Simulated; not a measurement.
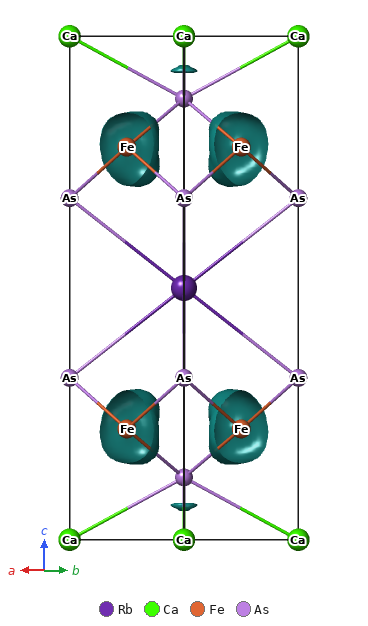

Figure. RbCaFe4As4. Density of the Kohn–Sham states from −0.25 to +0.25 eV about the Fermi level (the states at the Fermi level), scaled to one electron a cell: teal surface at 0.01 1/Å³, in the conventional cell seen along [110].

Space group P4/mmm; computed without spin polarisation. The cell comes from a database of computed structures, not from a measurement.

Theory: DFT PBE, scalar-relativistic, plane waves, PAW.

In a PAW calculation such maps are meaningful between the atoms, not at the nuclei.

```xyz
10
Lattice="3.9391 0.0000 0.0000 0.0000 3.9391 0.0000 0.0000 0.0000 12.2564" Properties=species:S:1:pos:R:3 pbc="T T T"
Rb    1.9695    1.9695    6.1282
Ca    0.0000    0.0000    0.0000
Fe    1.9695    0.0000    9.5599
Fe    0.0000    1.9695    9.5599
Fe    1.9695    0.0000    2.6965
Fe    0.0000    1.9695    2.6965
As    0.0000    0.0000    8.3164
As    0.0000    0.0000    3.9399
As    1.9695    1.9695   10.7401
As    1.9695    1.9695    1.5162
```

**What is the character of these states?**

Projected on a minimal set of atomic orbitals (Löwdin), they are Fe 3d (85 %) and As 4p (15 %).
- In space (atomic cells sized by Bader volumes) the density divides as Fe about 80 %, As about 15 %, Rb little and Ca little.
- It nearly vanishes midway along the shortest Fe–Fe contact.
- Little of the density lies between the atoms' surroundings.

Run times: of two timed runs behind this (inputs of 10 atoms), the shorter took 45 s of wall time and the longer 82 s, on 2 threads of Arm Neoverse V1. Launch command: `dft run input.yaml --threads 2 --pin off --max-ram 4096MiB --backend cpu --events-out ev --progress --plain --runs-dir out`. The hosts were shared with other jobs. The program was a development build.
